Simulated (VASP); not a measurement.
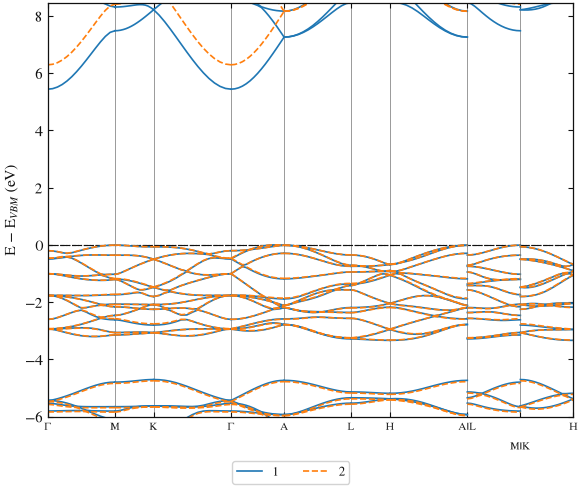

Band structures of SiO₂, space group P6_422 (No. 181), 9 atoms in the cell (a = 5.061 Å, c = 5.541 Å (hexagonal axes)), by two methods on the same cell. Each is counted from its own valence-band top.

Question: Which curve is which? The methods: LDA, r2SCAN.

Answer: 1 is LDA; 2 is r2SCAN. LDA gives a gap of 5.44 eV along the path and r2SCAN gives a gap of 6.29 eV along the path.

Settings. LDA: VASP PAW LDA potentials, release 64 (Si, O), no spin polarisation, no spin-orbit coupling, 6×6×6 k mesh, 520 eV cutoff, Gaussian smearing of 0.02 eV (VASP). r2SCAN: VASP PAW PBE potentials, release 64 (Si, O), no spin polarisation, no spin-orbit coupling, 6×6×6 k mesh, 520 eV cutoff, Gaussian smearing of 0.02 eV (VASP 6.6.1).

LDA, GGA and most meta-GGA functionals understate gaps. The usual form of SiO2 is α-quartz. r2SCAN: the PAW data sets were made with another functional.

Wall time of the runs with 9 atoms in the input: LDA band structure, 2.1 min; r2SCAN band structure, 9.1 min. They ran on 2 MPI ranks of AMD EPYC 9R14 (Zen 4). Launch command: `mpirun -np 2 vasp_std > vasp.out`. This isn't a like-for-like benchmark. The hosts were shared with other jobs.
